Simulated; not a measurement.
**BaAl15O24 (charge −1): geometry relaxation (part 1 of 3)**

BaAl15O24 (defect cell, 40 atoms in the cell, total charge −1), computed with DFT PBEsol, scalar-relativistic, plane waves, PAW, no spin polarisation.

The structure derives from a Materials Project entry. It belongs to a series of runs on one base structure; here: Ba_Al, charge -1, atoms relaxed at the host's cell.

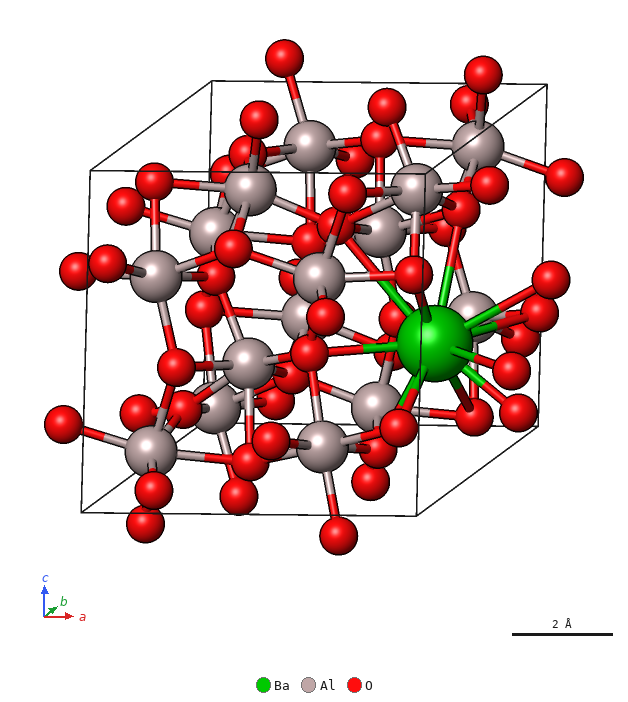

The input geometry (ball-and-stick view of the cell of the calculation, seen slightly off an axis; bonded neighbours outside the cell are drawn too). An atom can appear more than once, as a periodic image.

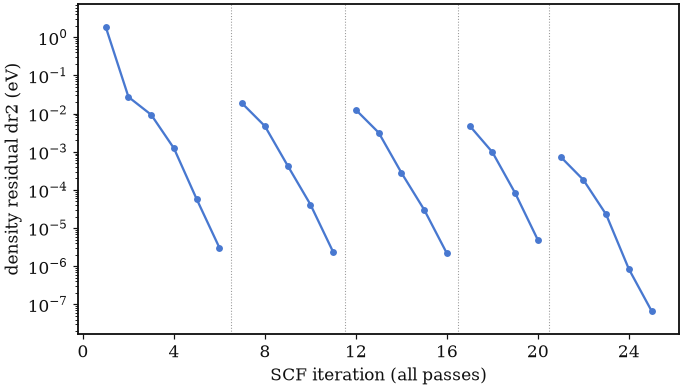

Convergence of the self-consistent field: density residual dr2 against the SCF iteration. The dotted lines part the SCF passes of the relaxation: geometry steps, rejected trials and re-solves on a re-selected basis. The 5 passes take 4 to 6 iterations each, 25 in all.

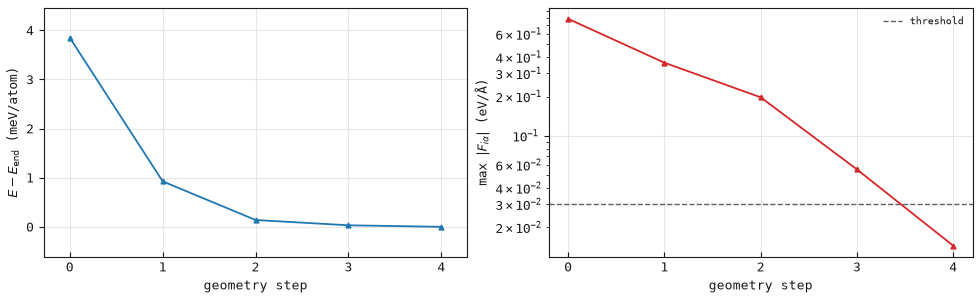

Progress of the relaxation, step by step (the first geometry is step 0 here and step 1 in the log).

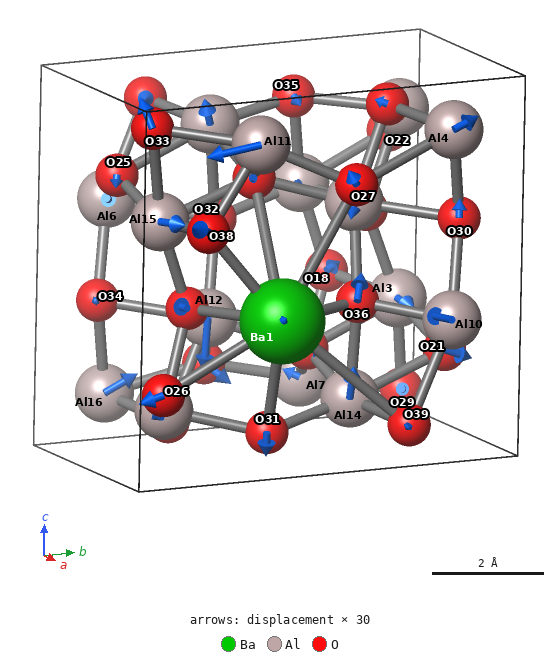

The starting structure with the displacements as blue arrows, magnified 30 times (ball-and-stick view of the cell of the calculation, seen slightly off an axis). Over 4 geometry steps the energy falls by 3.8 meV per atom. Largest force component: 0.79 eV/Å at the start, 0.014 eV/Å at the end. The largest moves, 0.034 Å, are those of Al10, Al11 and Al12. Largest moves by element: Al 0.034 Å, O 0.021 Å, Ba 0.004 Å. The cell stays as it was. Among the contacts that change: Al6–O38 1.800 → 1.772 Å, Al5–O21 1.833 → 1.810 Å, Al2–O32 2.091 → 2.111 Å, Al10–O18 1.884 → 1.903 Å. (Atoms are counted from 1 in the order of the input.)

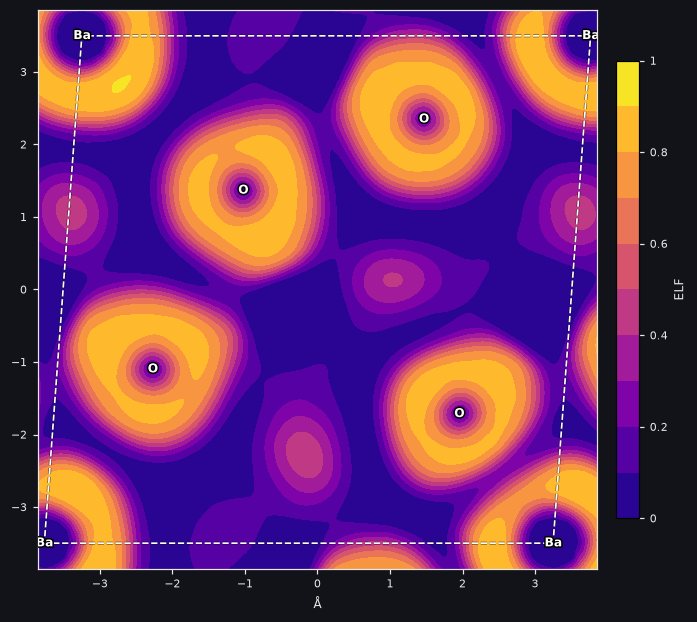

Electron localisation function on the (100) plane of the calculation cell. The section cuts through Ba and O sites. Ba–O (2.20 Å): the ELF peaks at about 0.80 in the valence shell of O, 0.6 Å from its nucleus, and drops to about 0.25 between the two atoms. The strong features right at Ba lie inside the PAW spheres (semicore, d or f shells) and say nothing about bonding. In a PAW calculation such maps are meaningful between the atoms, not at the nuclei.

These pictures come from the run below.

Input file
```yaml
crystal:
  lattice:
    - [4.7738611999, 2.7561900488, -4.3382850876]
    - [0.0, -5.5123800976, -4.3382850876]
    - [-4.7738611999, 2.7561900488, -4.3382850876]
  atoms:
    - { symbol: Ba, position: [0.8988723882, 0.3988723882, 0.3988723882] }
    - { symbol: Al, position: [0.3539762323, 0.3502813471, 0.855787147] }
    - { symbol: Al, position: [0.355787147, 0.8539762323, 0.3502813471] }
    - { symbol: Al, position: [0.8502813471, 0.855787147, 0.8539762323] }
    - { symbol: Al, position: [0.6577396408, 0.1577396408, 0.1577396408] }
    - { symbol: Al, position: [0.1563430374, 0.1361430288, 0.6562479945] }
    - { symbol: Al, position: [0.1562479945, 0.6563430374, 0.1361430288] }
    - { symbol: Al, position: [0.6361430288, 0.6562479945, 0.6563430374] }
    - { symbol: Al, position: [0.3508821748, 0.8508821748, 0.8508821748] }
    - { symbol: Al, position: [0.8459540936, 0.8622154851, 0.3523502522] }
    - { symbol: Al, position: [0.8523502522, 0.3459540936, 0.8622154851] }
    - { symbol: Al, position: [0.3622154851, 0.3523502522, 0.3459540936] }
    - { symbol: Al, position: [0.1482520038, 0.6482520038, 0.6482520038] }
    - { symbol: Al, position: [0.642621462, 0.6534343035, 0.1415148059] }
    - { symbol: Al, position: [0.6415148059, 0.142621462, 0.6534343035] }
    - { symbol: Al, position: [0.1534343035, 0.1415148059, 0.142621462] }
    - { symbol: O, position: [0.5937793847, 0.7506879005, 0.89978316] }
    - { symbol: O, position: [0.087816676, 0.7405439821, 0.4002612042] }
    - { symbol: O, position: [0.1044142945, 0.2477583557, 0.903195822] }
    - { symbol: O, position: [0.5851255632, 0.2345255785, 0.409906031] }
    - { symbol: O, position: [0.5904419403, 0.9155647675, 0.2375954929] }
    - { symbol: O, position: [0.0971118513, 0.8937214973, 0.7565688105] }
    - { symbol: O, position: [0.1527577704, 0.402791823, 0.1975477125] }
    - { symbol: O, position: [0.5946771089, 0.4018996257, 0.7389082503] }
    - { symbol: O, position: [0.39978316, 0.0937793847, 0.7506879005] }
    - { symbol: O, position: [0.909906031, 0.0851255632, 0.2345255785] }
    - { symbol: O, position: [0.9002612042, 0.587816676, 0.7405439821] }
    - { symbol: O, position: [0.403195822, 0.6044142945, 0.2477583557] }
    - { symbol: O, position: [0.2506879005, 0.89978316, 0.0937793847] }
    - { symbol: O, position: [0.7477583557, 0.903195822, 0.6044142945] }
    - { symbol: O, position: [0.7345255785, 0.409906031, 0.0851255632] }
    - { symbol: O, position: [0.2405439821, 0.4002612042, 0.587816676] }
    - { symbol: O, position: [0.7375954929, 0.0904419403, 0.9155647675] }
    - { symbol: O, position: [0.2389082503, 0.0946771089, 0.4018996257] }
    - { symbol: O, position: [0.2565688105, 0.5971118513, 0.8937214973] }
    - { symbol: O, position: [0.6975477125, 0.6527577704, 0.402791823] }
    - { symbol: O, position: [0.4155647675, 0.2375954929, 0.0904419403] }
    - { symbol: O, position: [0.902791823, 0.1975477125, 0.6527577704] }
    - { symbol: O, position: [0.9018996257, 0.7389082503, 0.0946771089] }
    - { symbol: O, position: [0.3937214973, 0.7565688105, 0.5971118513] }
  host:
    lattice:
      - [2.3869305999, 1.3780950244, 4.3382850876]
      - [-2.3869305999, 1.3780950244, 4.3382850876]
      - [0.0, -2.7561900488, 4.3382850876]
    atoms:
      - { symbol: Al, position: [0.1479209712, 0.1479209712, 0.1479209712] }
      - { symbol: Al, position: [0.3520790288, 0.3520790288, 0.3520790288] }
      - { symbol: Al, position: [0.6479209712, 0.6479209712, 0.6479209712] }
      - { symbol: Al, position: [0.8520790288, 0.8520790288, 0.8520790288] }
      - { symbol: O, position: [0.9441401448, 0.5558598552, 0.25] }
      - { symbol: O, position: [0.4441401448, 0.75, 0.0558598552] }
      - { symbol: O, position: [0.5558598552, 0.25, 0.9441401448] }
      - { symbol: O, position: [0.25, 0.9441401448, 0.5558598552] }
      - { symbol: O, position: [0.75, 0.0558598552, 0.4441401448] }
      - { symbol: O, position: [0.0558598552, 0.4441401448, 0.75] }
total_charge: -1
basis:
  ecutwfc: 420
  xc_grid: 2
kpoints:
  mp_grid: { grid: [2, 2, 2], shift: [0.5, 0.5, 0.5] }
hamiltonian:
  xc: pbesol
scf:
  occupations: { method: gaussian, width: 0.02 }
output:
  forces: true
  stress: false
  eigenvalues: true
  charged_corrections:
    defect_position: [0.85207903, 0.35207903, 0.35207903]
    epsilon: [[9.717, 0.0, 0.0], [0.0, 9.717, 0.0], [0.0, 0.0, 11.8055]]
  write_density: true
  write_potential: true
  elf: true
  volumetric_format: npy
relax:
  adjacent_minimum: "off"
  f_tol: 0.03
  max_steps: 40
```

Command:
```bash
dft run input.yaml --threads 8 --pin off --max-ram 16384MiB --backend cpu --events-out ev --progress --plain --runs-dir out
```

What the program printed
```
Engine: dft, x86_64-unknown-linux-gnu
Pseudopotentials: kind: paw
Pseudopotential: Ba, paw, valence charge 10, recommended cutoff 420 eV (normal), Ba.paw
Pseudopotential: Al, paw, valence charge 3, recommended cutoff 420 eV (normal), Al.paw
Pseudopotential: O, paw, valence charge 6, recommended cutoff 420 eV (normal), O.paw
Functional definition: PBEsol
  exchange = pbesol_x
  correlation = pbesol_c
Crystal: 40 atoms, lattice volume = 342.490 Å³
Basis set: ecut = 420 eV, 6681 PW (Γ), exchange–correlation on 96×96×96 points (8 copies of the dense FFT grid, shifted against one another)
Bands: 140, of which v1, the nominal top of the filled ones, is band 100 counted from 1 (99 counted from 0)
Symmetry: 3 space group operations
Space group: R3 (ITA 146), of the structure as read, at distance tolerance 7.0e-5 Å
k-points: 2 of 8 (time reversal used)
Non-local potential: Ba, projectors of the file, l = 0: 3, l = 1: 2, l = 2: 2, l = 3: 2
Non-local potential: Al, projectors of the file, l = 0: 2, l = 1: 2, l = 2: 1
Non-local potential: O, projectors of the file, l = 0: 2, l = 1: 2, l = 2: 1
PAW form: soft (Blöchl's): semilocal exchange-correlation on the pseudo side does not see the compensation charge
PAW frozen core: Ba, regenerated for the run's functional, and the local potential with it (the file was generated under x = pbe(κ = 0.804, μ = 0.2195149727645171), c = pbe(β = 0.06672455060314922))
PAW frozen core: Al, regenerated for the run's functional, and the local potential with it (the file was generated under x = pbe(κ = 0.804, μ = 0.2195149727645171), c = pbe(β = 0.06672455060314922))
PAW frozen core: O, regenerated for the run's functional, and the local potential with it (the file was generated under x = pbe(κ = 0.804, μ = 0.2195149727645171), c = pbe(β = 0.06672455060314922))
PAW one-centre angular grid: Ba, 194 points (default); XC on 64 Gauss nodes
PAW one-centre angular grid: Al, 110 points (default); XC on 64 Gauss nodes
PAW one-centre angular grid: O, 110 points (default); XC on 64 Gauss nodes
Initial density: superposition of atomic densities (neutral atoms scaled as one to the charged cell's electrons: chi_scale 0, normalization atom), corrected by the library's trained network
Initial wavefunctions: pseudopotential atomic-orbital guess
Functional: x = pbesol(κ = 0.804, μ = 0.12345679012345678), c = pbesol(β = 0.046)
SCF iter   1: F=—  HF=-27235.747117 eV  |F-HF|=—  |Δ(HF+E_count)|=         —  Δρ=2.67e-2  dr2=1.87e0  ethr=1.77e-3  ⟨swp⟩=7.0  Hψ=1356  notcnv=0  defer=45
preconditioner: auto → Resta (q_TF=auto, 2.494 Å⁻¹)  ε∞=3.7  [insulator: Δε(μ)=5.448 eV  Ē_g=17.142 eV  σ=0.020 eV  W_gap=1.00  n_scr=86 (ndim 8)  ℏωp=28.4 eV  f_vac=0.000  D(μ)=0.00/eV (n_scr^D=0)  ε∞_Penn≈3.7]
SCF iter   2: F=—  HF=-27235.163628 eV  |F-HF|=—  |Δ(HF+E_count)|=   5.83e-1  Δρ=3.70e-3  dr2=2.73e-2  ethr=9.37e-4  ⟨swp⟩=2.0  Hψ=466  notcnv=0  defer=67
SCF iter   3: F=—  HF=-27235.163804 eV  |F-HF|=—  |Δ(HF+E_count)|=   1.76e-4  Δρ=1.96e-3  dr2=9.31e-3  ethr=1.36e-5  ⟨swp⟩=2.0  Hψ=370  notcnv=0  defer=67
SCF iter   4: F=—  HF=-27235.163745 eV  |F-HF|=—  |Δ(HF+E_count)|=   5.89e-5  Δρ=7.22e-4  dr2=1.23e-3  ethr=4.65e-6  ⟨swp⟩=2.0  Hψ=376  notcnv=0  defer=67
SCF iter   5: F=—  HF=-27235.163445 eV  |F-HF|=—  |Δ(HF+E_count)|=   3.00e-4  Δρ=1.32e-4  dr2=5.71e-5  ethr=6.16e-7  ⟨swp⟩=2.0  Hψ=432  notcnv=0  defer=67
SCF iter   6: F=-27235.163461 eV  HF=-27235.163462 eV  |F-HF|=1.26e-6  |Δ(HF+E_count)|=   1.70e-5  Δρ=3.28e-5  dr2=3.04e-6  ethr=1.12e-8  ⟨swp⟩=22.0  Hψ=3182  notcnv=0
SCF 1 converged in 6 iterations: F = -27235.163461 eV  dr2 = 3.04e-6
  greatest PAW one-centre occupation: 0.958 electrons in one spin orbital (limit 2), on the Ba atom at site 0 (counted from 0), in its partial waves of l = 0
relax step   1: F+E_penalty+E_count = -27235.16346115 eV  Δ(F+E_penalty+E_count) = +0.000e0 eV  max|allowed force component| = 7.852e-1 eV/Å  Δτ_max = 0.0000 Å  (6 SCF iters, dr2 threshold 2.25e-5 eV, accepted)
Initial density: handed on by an earlier stage of this run
Initial wavefunctions: those handed on with the density
iter 1 solved again at ethr=8.74e-6 eV; its pass at ethr=3.10e-3 eV (dr2=1.75e-2 eV) is discarded
SCF iter   1: F=—  HF=-27235.286575 eV  |F-HF|=—  |Δ(HF+E_count)|=         —  Δρ=2.00e-3  dr2=1.85e-2  ethr=8.74e-6  ⟨swp⟩=2.0  Hψ=724  notcnv=0  defer=69
preconditioner: auto → Resta (q_TF=auto, 2.494 Å⁻¹)  ε∞=3.7  [insulator: Δε(μ)=5.592 eV  Ē_g=17.306 eV  σ=0.020 eV  W_gap=1.00  n_scr=86 (ndim 8)  ℏωp=28.4 eV  f_vac=0.000  D(μ)=0.00/eV (n_scr^D=0)  ε∞_Penn≈3.7]
SCF iter   2: F=—  HF=-27235.282011 eV  |F-HF|=—  |Δ(HF+E_count)|=   4.56e-3  Δρ=9.74e-4  dr2=4.68e-3  ethr=8.74e-6  ⟨swp⟩=2.5  Hψ=372  notcnv=0  defer=69
SCF iter   3: F=—  HF=-27235.280513 eV  |F-HF|=—  |Δ(HF+E_count)|=   1.50e-3  Δρ=3.96e-4  dr2=4.31e-4  ethr=2.34e-6  ⟨swp⟩=2.5  Hψ=373  notcnv=0  defer=69
SCF iter   4: F=—  HF=-27235.280397 eV  |F-HF|=—  |Δ(HF+E_count)|=   1.16e-4  Δρ=9.77e-5  dr2=4.14e-5  ethr=2.16e-7  ⟨swp⟩=2.0  Hψ=442  notcnv=0  defer=69
SCF iter   5: F=-27235.280384 eV  HF=-27235.280385 eV  |F-HF|=1.53e-6  |Δ(HF+E_count)|=   1.16e-5  Δρ=2.65e-5  dr2=2.35e-6  ethr=1.93e-8  ⟨swp⟩=21.0  Hψ=3026  notcnv=0
SCF 2 converged in 5 iterations: F = -27235.280384 eV  dr2 = 2.35e-6
relax step   2: F+E_penalty+E_count = -27235.28038372 eV  Δ(F+E_penalty+E_count) = -1.169e-1 eV  max|allowed force component| = 3.627e-1 eV/Å  Δτ_max = 0.0200 Å  (5 SCF iters, dr2 threshold 3.85e-5 eV, accepted)
```

The PBEsol relaxation behind this (40 atoms in its input) took 27 s (wall time) on 8 threads of Intel Xeon at 2.5 GHz (Skylake/Cascade Lake), with a peak memory of 0.86 GiB. The machine was shared, and the program was a development build.
